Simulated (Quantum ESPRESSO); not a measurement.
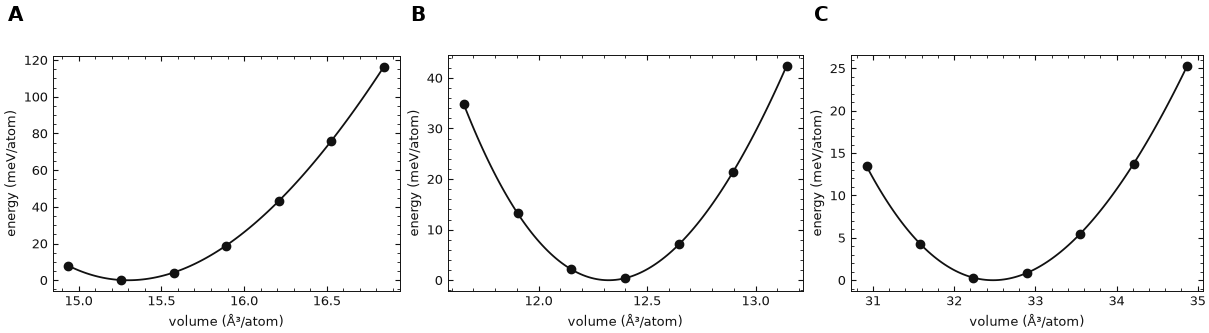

Each panel shows the energy against volume for one of these solids: Mo, Im-3m (No. 229); Sb, I4/mcm (No. 140); SiRu, Pm-3m (No. 221).

Calculation (Quantum ESPRESSO 7.5): plane-wave DFT, no spin polarisation; energies at scaled volumes of the given cell, shape and fractions fixed, counted from the fit's minimum, third-order Birch-Murnaghan fit. Level: PBEsol.

Q: Match the panels to the solids.

A: A is Mo (energy from 0 meV/atom to 116 meV/atom, V0 15.3 Å³/atom, B0 284 GPa); B is SiRu (energy from 0.39 meV/atom to 42.33 meV/atom, V0 12.32 Å³/atom, B0 279 GPa); C is Sb (energy from 0.30 meV/atom to 25.27 meV/atom, V0 32.48 Å³/atom, B0 52.6 GPa).

For Sb, limits of the calculation: the atomic fractions, and in a volume scan the shape, are frozen while scaling, which makes layered, chain and framework solids too stiff.

Time and hardware: 3 timed runs behind this (PBEsol equation of state) took 32 s to 12 min of wall time each, on 2 MPI ranks of various Arm Neoverse and Intel Xeon processors. Launch command: `OMP_NUM_THREADS=1 mpirun -n 2 pw.x -nk 2 -in pw.in > pw.out`. The hosts were shared, so the times are rough.
